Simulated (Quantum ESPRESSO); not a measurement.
# Run report: WTe₂, single-point calculation (part 3 of 3)

The same run, continued: WTe₂ (P1, 6 atoms in the cell); Kohn-Sham DFT of a periodic cell, PBE, SSSP 1.3 efficiency PBE, no spin polarisation (Quantum ESPRESSO 7.5); cutoff 748.31 eV, 9×9×2 k-mesh, fermi-dirac of 0.05 eV. The structure derives from a Materials Project entry.

Geometry of the input (Å; fractional positions):
```
3.5615  0.0000  0.0000
-1.7808  3.0844  0.0000
0.0000  0.0000  14.8472
W  0.6665  0.3388  0.7507
W  0.3291  0.6797  0.2513
Te 0.3402  0.6670  0.6252
Te 0.6450  0.3249  0.3698
Te 0.6672  0.3596  0.1326
Te 0.3451  0.6751  0.8744
```

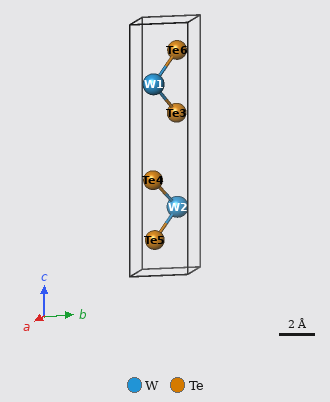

The input geometry (ball-and-stick view of the cell of the calculation, seen slightly off an axis; atoms are numbered from 1 in the order of the input).

### The program's output, continued
```
          k =-0.2222 0.2566 0.0000 (  7587 PWs)   bands (ev):

   -64.8280 -64.8068 -29.0872 -29.0410 -29.0315 -29.0089 -28.9901 -28.9630
    -2.9208  -2.5539  -2.0741  -1.8581   4.3416   4.8621   5.0966   5.3422
     5.5872   5.9248   6.4990   6.8552   7.3787   7.6830   7.8517   8.2079
     8.3869   8.6121  10.3619  10.8497  11.0423  11.2405  11.3547  11.8026
    12.7184  13.2880  14.6264  15.2485

          k = 0.3333 0.0642 0.0000 (  7587 PWs)   bands (ev):

   -64.8280 -64.8068 -29.0814 -29.0463 -29.0316 -29.0036 -28.9903 -28.9677
    -2.9294  -2.5642  -2.0651  -1.8459   4.3308   4.8507   5.0910   5.3475
     5.6121   5.9432   6.4668   6.8136   7.3953   7.7057   7.8343   8.1926
     8.4295   8.6408  10.3364  10.8289  11.0382  11.2231  11.3558  11.8098
    12.7277  13.2552  14.6645  15.2160

          k =-0.2222-0.2566 0.0000 (  7587 PWs)   bands (ev):

   -64.8280 -64.8068 -29.0826 -29.0451 -29.0317 -29.0010 -28.9904 -28.9702
    -2.9287  -2.5682  -2.0657  -1.8416   4.3293   4.8499   5.0918   5.3439
     5.6172   5.9408   6.4612   6.8271   7.3874   7.6981   7.8278   8.1994
     8.4149   8.6725  10.3199  10.8120  11.0465  11.2240  11.3709  11.8260
    12.7092  13.2474  14.6829  15.2018

          k = 0.3333-0.0642 0.0000 (  7587 PWs)   bands (ev):

   -64.8280 -64.8068 -29.0837 -29.0442 -29.0315 -29.0071 -28.9902 -28.9646
    -2.9255  -2.5573  -2.0690  -1.8535   4.3383   4.8575   5.0945   5.3392
     5.5863   5.9140   6.5042   6.8676   7.3812   7.6795   7.8367   8.1801
     8.4230   8.6381  10.3363  10.8250  11.0549  11.2432  11.3757  11.8421
    12.6953  13.2420  14.6422  15.2387

          k =-0.1111 0.3208 0.1199 (  7584 PWs)   bands (ev):

   -64.8280 -64.8068 -29.0879 -29.0402 -29.0316 -29.0072 -28.9902 -28.9645
    -2.9153  -2.5749  -2.0296  -1.8878   4.4582   4.7577   4.9784   5.2689
     5.7495   5.9815   6.5526   6.7883   7.3824   7.6928   7.9641   7.9905
     8.4037   8.6247  10.5916  10.6462  11.0675  11.1236  11.5898  11.6472
    12.8883  13.0435  14.8123  15.0050

          k =-0.2222 0.2566-0.1199 (  7584 PWs)   bands (ev):

   -64.8280 -64.8068 -29.0871 -29.0410 -29.0315 -29.0089 -28.9901 -28.9630
    -2.9161  -2.5709  -2.0285  -1.8920   4.4573   4.7663   4.9764   5.2628
     5.7552   5.9604   6.5469   6.8200   7.3816   7.6812   7.9714   7.9860
     8.4009   8.6224  10.5938  10.6489  11.0620  11.1312  11.6227  11.6343
    12.8721  13.0456  14.8008  15.0112

          k = 0.3333 0.0642-0.1199 (  7584 PWs)   bands (ev):

   -64.8280 -64.8068 -29.0814 -29.0463 -29.0316 -29.0036 -28.9903 -28.9677
    -2.9246  -2.5812  -2.0188  -1.8807   4.4511   4.7509   4.9719   5.2745
     5.7528   5.9924   6.5330   6.7688   7.3984   7.7034   7.9540   7.9715
     8.4414   8.6505  10.5605  10.6117  11.0818  11.1376  11.5858  11.6516
    12.8768  13.0266  14.8247  15.0139

          k =-0.2222-0.2566 0.1199 (  7584 PWs)   bands (ev):

   -64.8280 -64.8068 -29.0826 -29.0451 -29.0317 -29.0010 -28.9904 -28.9702
    -2.9238  -2.5854  -2.0199  -1.8758   4.4515   4.7481   4.9733   5.2719
     5.7563   5.9852   6.5288   6.7882   7.3895   7.6977   7.9440   7.9735
     8.4322   8.6822  10.5280  10.6072  11.0770  11.1593  11.6243  11.6400
    12.8409  13.0373  14.8361  15.0154

          k = 0.3333-0.0642 0.1199 (  7584 PWs)   bands (ev):

   -64.8280 -64.8068 -29.0837 -29.0442 -29.0315 -29.0071 -28.9902 -28.9646
    -2.9208  -2.5741  -2.0227  -1.8881   4.4556   4.7640   4.9702   5.2625
     5.7388   5.9558   6.5664   6.8299   7.3842   7.6775   7.9475   7.9648
     8.4363   8.6473  10.5642  10.6104  11.0895  11.1521  11.6235  11.6743
    12.8481  13.0136  14.8044  15.0119

          k =-0.1111 0.4491 0.0000 (  7596 PWs)   bands (ev):

   -64.8272 -64.8060 -29.1127 -29.0492 -29.0295 -29.0261 -28.9854 -28.9738
    -2.2297  -1.8828  -1.6627  -1.4481   3.6914   4.0540   4.7412   4.9588
     5.1619   5.7028   6.3021   6.6225   7.1632   7.4471   7.5215   7.6733
     8.5412   8.7818  10.5383  10.8955  11.0603  11.1771  11.6016  12.2553
    12.6278  13.0021  13.5195  13.8021

          k =-0.3333 0.3208 0.0000 (  7596 PWs)   bands (ev):

   -64.8272 -64.8060 -29.1115 -29.0504 -29.0323 -29.0261 -28.9852 -28.9714
    -2.2321  -1.8718  -1.6593  -1.4593   3.6916   4.0338   4.7411   4.9656
     5.1751   5.7047   6.3028   6.6534   7.1657   7.4282   7.4873   7.6871
     8.5378   8.7786  10.5394  10.8955  11.0538  11.1924  11.6210  12.2564
    12.6172  13.0132  13.5303  13.7770

          k = 0.4444 0.1283 0.0000 (  7596 PWs)   bands (ev):

   -64.8272 -64.8060 -29.1063 -29.0550 -29.0263 -29.0258 -28.9856 -28.9770
    -2.2472  -1.8946  -1.6454  -1.4343   3.7071   4.0715   4.7247   4.9462
     5.1321   5.6880   6.2903   6.6089   7.1756   7.4509   7.5236   7.6931
     8.5633   8.7916  10.5291  10.9186  11.0671  11.1820  11.6032  12.2828
    12.5718  13.0177  13.4149  13.8052

          k =-0.3333-0.3208 0.0000 (  7596 PWs)   bands (ev):

   -64.8272 -64.8060 -29.1068 -29.0545 -29.0263 -29.0244 -28.9857 -28.9782
    -2.2466  -1.8979  -1.6464  -1.4302   3.7073   4.0737   4.7275   4.9335
     5.1322   5.6890   6.2886   6.6356   7.1695   7.4306   7.5060   7.7067
     8.5541   8.8062  10.5238  10.9106  11.0689  11.2019  11.6321  12.3072
    12.5271  13.0148  13.3961  13.8063

          k = 0.4444-0.1283 0.0000 (  7596 PWs)   bands (ev):

   -64.8272 -64.8060 -29.1098 -29.0519 -29.0314 -29.0262 -28.9853 -28.9722
    -2.2361  -1.8746  -1.6547  -1.4557   3.6928   4.0359   4.7257   4.9550
     5.1745   5.7081   6.3315   6.6721   7.1556   7.4182   7.4532   7.6685
     8.5611   8.7891  10.5256  10.9119  11.0596  11.2071  11.6600  12.3139
    12.5539  13.0222  13.4398  13.7808

          k =-0.1111 0.4491 0.1199 (  7586 PWs)   bands (ev):

   -64.8272 -64.8060 -29.1127 -29.0492 -29.0295 -29.0261 -28.9854 -28.9738
    -2.2271  -1.8977  -1.6389  -1.4598   3.7014   4.0423   4.7259   4.8949
     5.3653   5.5450   6.3669   6.6130   7.1718   7.4118   7.5633   7.6176
     8.5484   8.7812  10.7276  10.7629  10.9573  11.1242  11.9024  12.0501
    12.8654  13.0068  13.4077  13.4801

          k =-0.3333 0.3208-0.1199 (  7586 PWs)   bands (ev):

   -64.8272 -64.8060 -29.1115 -29.0504 -29.0323 -29.0261 -28.9852 -28.9714
    -2.2299  -1.8858  -1.6358  -1.4711   3.7020   4.0239   4.7265   4.8939
     5.3662   5.5709   6.3610   6.6463   7.1709   7.3938   7.5337   7.6230
     8.5473   8.7781  10.7285  10.7630  10.9568  11.1322  11.9456  12.0313
    12.8593  12.9947  13.4261  13.4993

          k = 0.4444 0.1283-0.1199 (  7586 PWs)   bands (ev):

   -64.8272 -64.8060 -29.1063 -29.0550 -29.0263 -29.0258 -28.9856 -28.9770
    -2.2445  -1.9091  -1.6205  -1.4475   3.7173   4.0584   4.7103   4.8850
     5.3343   5.5229   6.3547   6.6060   7.1835   7.4190   7.5759   7.6245
     8.5699   8.7909  10.7231  10.7550  10.9791  11.1406  11.9178  12.0633
    12.8098  12.9383  13.4132  13.4629

          k =-0.3333-0.3208 0.1199 (  7586 PWs)   bands (ev):

   -64.8272 -64.8060 -29.1068 -29.0545 -29.0263 -29.0244 -28.9857 -28.9782
    -2.2438  -1.9127  -1.6214  -1.4433   3.7172   4.0609   4.7132   4.8758
     5.3309   5.5223   6.3500   6.6385   7.1708   7.4046   7.5606   7.6361
     8.5593   8.8057  10.7164  10.7485  10.9746  11.1694  11.9816  12.0515
    12.7239  12.9452  13.4189  13.4763

          k = 0.4444-0.1283 0.1199 (  7586 PWs)   bands (ev):

   -64.8272 -64.8060 -29.1098 -29.0519 -29.0314 -29.0262 -28.9853 -28.9722
    -2.2338  -1.8885  -1.6310  -1.4678   3.7031   4.0261   4.7117   4.8863
     5.3639   5.5708   6.3894   6.6699   7.1601   7.3772   7.5109   7.5984
     8.5692   8.7890  10.7192  10.7469  10.9862  11.1548  11.9841  12.0868
    12.8032  12.9258  13.4278  13.4934

          k =-0.4444 0.3849 0.0000 (  7604 PWs)   bands (ev):

   -64.8268 -64.8057 -29.1205 -29.0546 -29.0412 -29.0240 -28.9833 -28.9749
    -1.8893  -1.5314  -1.4633  -1.2715   3.2174   3.5222   4.3475   4.5508
     5.3613   5.8278   6.3076   6.6470   7.2003   7.2667   7.4546   7.4767
     8.6372   8.9116  10.7527  10.9573  11.1337  11.3555  11.9317  12.3399
    12.3862  12.5120  12.6144  13.4960

          k = 0.5556 0.1925 0.0000 (  7604 PWs)   bands (ev):

   -64.8268 -64.8057 -29.1163 -29.0582 -29.0341 -29.0242 -28.9838 -28.9809
    -1.9068  -1.5630  -1.4501  -1.2383   3.2401   3.5765   4.3297   4.5126
     5.3096   5.8034   6.2752   6.5855   7.2072   7.3897   7.4547   7.4801
     8.6564   8.9245  10.7693  10.9779  11.1553  11.3673  11.9302  12.2841
    12.3101  12.5306  12.6372  13.3741

          k =-0.4444 0.3849-0.1199 (  7594 PWs)   bands (ev):

   -64.8268 -64.8057 -29.1205 -29.0546 -29.0412 -29.0240 -28.9833 -28.9749
    -1.8888  -1.5392  -1.4542  -1.2733   3.2285   3.5100   4.3430   4.5311
     5.4563   5.7440   6.3366   6.6580   7.2114   7.2966   7.3714   7.4619
     8.6870   8.8816  10.7587  10.9523  11.1924  11.3184  12.0595  12.1472
    12.3775  12.4697  13.0472  13.0949

          k = 0.5556 0.1925-0.1199 (  7594 PWs)   bands (ev):

   -64.8268 -64.8057 -29.1163 -29.0582 -29.0341 -29.0242 -28.9838 -28.9809
    -1.9057  -1.5733  -1.4371  -1.2421   3.2514   3.5612   4.3255   4.4987
     5.4234   5.6839   6.3079   6.5999   7.2244   7.3786   7.4297   7.4557
     8.6927   8.9018  10.7759  10.9752  11.2006  11.3389  12.0580  12.1480
    12.3718  12.4869  12.8828  12.9844

          k =-0.2222 0.3849 0.0000 (  7598 PWs)   bands (ev):

   -64.8272 -64.8060 -29.1042 -29.0553 -29.0265 -29.0236 -28.9857 -28.9776
    -2.3050  -1.9503  -1.6980  -1.4889   4.1143   4.4758   5.0051   5.1909
     5.3014   5.6332   5.9089   6.3253   6.4965   6.7947   7.7367   7.8148
     8.5918   8.8138  10.3045  10.8922  11.0396  11.1307  11.2069  11.7501
    12.7082  13.6709  13.8608  14.8021

          k = 0.4444-0.0000 0.0000 (  7598 PWs)   bands (ev):

   -64.8272 -64.8060 -29.0985 -29.0605 -29.0267 -29.0206 -28.9858 -28.9803
    -2.3154  -1.9574  -1.6869  -1.4799   4.1204   4.4850   4.9748   5.1759
     5.2815   5.6345   5.9300   6.3409   6.4940   6.7881   7.7243   7.8136
     8.6035   8.8185  10.3001  10.9100  11.0577  11.1396  11.2204  11.7847
    12.6597  13.6053  13.8752  14.8232

          k =-0.2222 0.3849 0.1199 (  7598 PWs)   bands (ev):

   -64.8272 -64.8060 -29.1042 -29.0553 -29.0265 -29.0236 -28.9857 -28.9776
    -2.3022  -1.9657  -1.6706  -1.5039   4.1204   4.4880   4.9853   5.1410
     5.4160   5.4497   6.1185   6.2673   6.5104   6.7832   7.7186   7.7695
     8.5952   8.8122  10.5519  10.5932  10.9578  11.1552  11.4832  11.5722
    13.0319  13.2120  14.2142  14.4324

          k = 0.4444-0.0000-0.1199 (  7598 PWs)   bands (ev):

   -64.8272 -64.8060 -29.0985 -29.0605 -29.0267 -29.0206 -28.9858 -28.9803
    -2.3125  -1.9725  -1.6588  -1.4959   4.1266   4.4970   4.9593   5.1321
     5.3874   5.4438   6.1445   6.2888   6.5053   6.7770   7.7143   7.7572
     8.6075   8.8159  10.5489  10.5914  10.9876  11.1751  11.5028  11.5961
    12.9839  13.1455  14.2387  14.4490

          k =-0.2222 0.5132 0.0000 (  7604 PWs)   bands (ev):

   -64.8267 -64.8055 -29.1119 -29.0679 -29.0292 -29.0232 -28.9910 -28.9828
    -1.8053  -1.4642  -1.4042  -1.1929   3.6945   4.0122   4.4188   4.7055
     5.4213   5.7518   5.9164   6.0374   6.1838   6.3121   7.3832   7.4749
     8.7942   9.0375  10.4977  10.7343  11.0885  11.2521  11.6111  11.7943
    12.9038  12.9995  13.6042  13.8445

          k =-0.3333 0.4491 0.0000 (  7604 PWs)   bands (ev):

   -64.8267 -64.8055 -29.1110 -29.0689 -29.0314 -29.0232 -28.9891 -28.9827
    -1.8072  -1.4571  -1.4012  -1.2004   3.6950   3.9932   4.4204   4.7126
     5.4268   5.7591   5.9358   6.0185   6.2001   6.3144   7.3416   7.4943
     8.7927   9.0333  10.5008  10.7289  11.0925  11.2522  11.6065  11.7948
    12.9228  13.0106  13.6189  13.7985

          k = 0.5556 0.0642 0.0000 (  7604 PWs)   bands (ev):

   -64.8267 -64.8056 -29.1056 -29.0739 -29.0255 -29.0234 -28.9944 -28.9829
    -1.8195  -1.4732  -1.3903  -1.1826   3.7126   4.0320   4.3930   4.6888
     5.4074   5.7499   5.9295   6.0143   6.1789   6.2884   7.4143   7.4857
     8.7956   9.0387  10.5167  10.7476  11.0875  11.2705  11.6394  11.8047
    12.8517  12.9921  13.6209  13.7652

          k =-0.3333-0.4491 0.0000 (  7604 PWs)   bands (ev):

   -64.8267 -64.8056 -29.1064 -29.0730 -29.0234 -29.0234 -28.9963 -28.9830
    -1.8186  -1.4774  -1.3919  -1.1776   3.7121   4.0386   4.3969   4.6754
     5.4068   5.7560   5.9284   6.0108   6.1903   6.2754   7.4125   7.4882
     8.7931   9.0352  10.5151  10.7536  11.0912  11.2818  11.6399  11.8164
    12.8318  12.9942  13.6308  13.7580

          k = 0.5556-0.0642 0.0000 (  7604 PWs)   bands (ev):

   -64.8267 -64.8055 -29.1085 -29.0711 -29.0301 -29.0233 -28.9903 -28.9827
    -1.8124  -1.4604  -1.3957  -1.1963   3.6999   3.9987   4.4032   4.7015
     5.4386   5.7663   5.9552   6.0029   6.2002   6.2976   7.3404   7.4914
     8.7913   9.0300  10.5105  10.7366  11.1019  11.2639  11.6276  11.8071
    12.8951  13.0143  13.6278  13.7684

          k =-0.2222 0.5132 0.1199 (  7610 PWs)   bands (ev):

   -64.8267 -64.8055 -29.1119 -29.0679 -29.0292 -29.0232 -28.9910 -28.9828
    -1.8046  -1.4753  -1.3912  -1.1956   3.7005   4.0092   4.4202   4.6920
     5.4433   5.6679   5.9359   6.0084   6.2939   6.3480   7.3566   7.4101
     8.8184   9.0167  10.5110  10.7344  11.1894  11.3218  11.5402  11.6500
    12.9504  12.9789  13.6696  13.8111

          k =-0.3333 0.4491-0.1199 (  7610 PWs)   bands (ev):

   -64.8267 -64.8055 -29.1110 -29.0689 -29.0314 -29.0232 -28.9891 -28.9827
    -1.8067  -1.4669  -1.3897  -1.2026   3.7007   3.9920   4.4203   4.6990
     5.4405   5.6847   5.9413   6.0147   6.2984   6.3510   7.3363   7.4060
     8.8191   9.0113  10.5146  10.7287  11.1938  11.3158  11.5473  11.6494
    12.9381  12.9782  13.7220  13.8087

          k = 0.5556 0.0642-0.1199 (  7610 PWs)   bands (ev):

   -64.8267 -64.8056 -29.1056 -29.0739 -29.0255 -29.0234 -28.9944 -28.9829
    -1.8187  -1.4837  -1.3773  -1.1860   3.7190   4.0277   4.3963   4.6754
     5.4316   5.6620   5.9262   6.0106   6.2788   6.3317   7.3834   7.4265
     8.8203   9.0167  10.5329  10.7459  11.2058  11.3352  11.5492  11.6530
    12.9326  12.9902  13.6304  13.7277

          k =-0.3333-0.4491 0.1199 (  7610 PWs)   bands (ev):

   -64.8267 -64.8056 -29.1064 -29.0730 -29.0234 -29.0234 -28.9963 -28.9830
    -1.8177  -1.4886  -1.3782  -1.1811   3.7181   4.0345   4.4011   4.6620
     5.4292   5.6643   5.9277   6.0131   6.2855   6.3193   7.3804   7.4311
     8.8172   9.0121  10.5315  10.7542  11.2120  11.3500  11.5506  11.6499
    12.9226  13.0046  13.6127  13.7268

          k = 0.5556-0.0642 0.1199 (  7610 PWs)   bands (ev):

   -64.8267 -64.8055 -29.1085 -29.0711 -29.0301 -29.0233 -28.9903 -28.9827
    -1.8118  -1.4700  -1.3843  -1.1988   3.7055   3.9975   4.4035   4.6882
     5.4518   5.6948   5.9309   6.0214   6.3005   6.3379   7.3356   7.4014
     8.8175   9.0074  10.5264  10.7356  11.2129  11.3324  11.5509  11.6546
    12.9369  12.9754  13.7112  13.7815

     the Fermi energy is     9.6859 ev

!    total energy              =    -424.28881519 Ry
     estimated scf accuracy    <          2.2E-10 Ry
     smearing contrib. (-TS)   =      -0.00000147 Ry
     internal energy E=F+TS    =    -424.28881372 Ry

     The total energy is F=E-TS. E is the sum of the following terms:
     one-electron contribution =    -213.09451343 Ry
     hartree contribution      =     124.06138267 Ry
     xc contribution           =    -140.34895758 Ry
     ewald contribution        =    -194.90672538 Ry

     convergence has been achieved in  14 iterations

     negative rho (up, down):  1.368E-01 0.000E+00

     Forces acting on atoms (cartesian axes, Ry/au):

     atom    1 type  1   force =     0.01853595   -0.00164346   -0.01116568
     atom    2 type  1   force =    -0.00901048   -0.00998663   -0.00331707
     atom    3 type  2   force =    -0.00893218    0.00368311    0.02024725
     atom    4 type  2   force =     0.00681441    0.02132174    0.03929735
     atom    5 type  2   force =     0.00252181   -0.01143469   -0.03610059
     atom    6 type  2   force =    -0.00992949   -0.00194007   -0.00896125

     Total force =     0.069531     Total SCF correction =     0.000028

     Computing stress (Cartesian axis) and pressure

     negative rho (up, down):  1.368E-01 0.000E+00
          total   stress  (Ry/bohr**3)                   (kbar)     P=       16.11
   0.00008071  -0.00002555   0.00000979           11.87       -3.76        1.44
  -0.00002555   0.00009656   0.00007910           -3.76       14.20       11.64
   0.00000979   0.00007910   0.00015119            1.44       11.64       22.24

=------------------------------------------------------------------------------=
   JOB DONE.
=------------------------------------------------------------------------------=
```

### Results in brief

```tsv
quantity	value
outcome	converged
space group (tolerance 0.01 Å)	P1 (1)
electrons treated	52
free energy	−5772.7434 eV
Fermi energy	9.686 eV
gap on the k-point mesh	0.76 eV
pressure	1.61 GPa
largest force (length of the vector)	1.163 eV/Å
hardware	1 thread of Arm Neoverse V1, 24 GiB of memory available, shared host
wall time	10 min
peak memory	1.5 GiB
```

### Remarks

Notes on the run: negative rho. Spin–orbit coupling is left out, which matters for W.
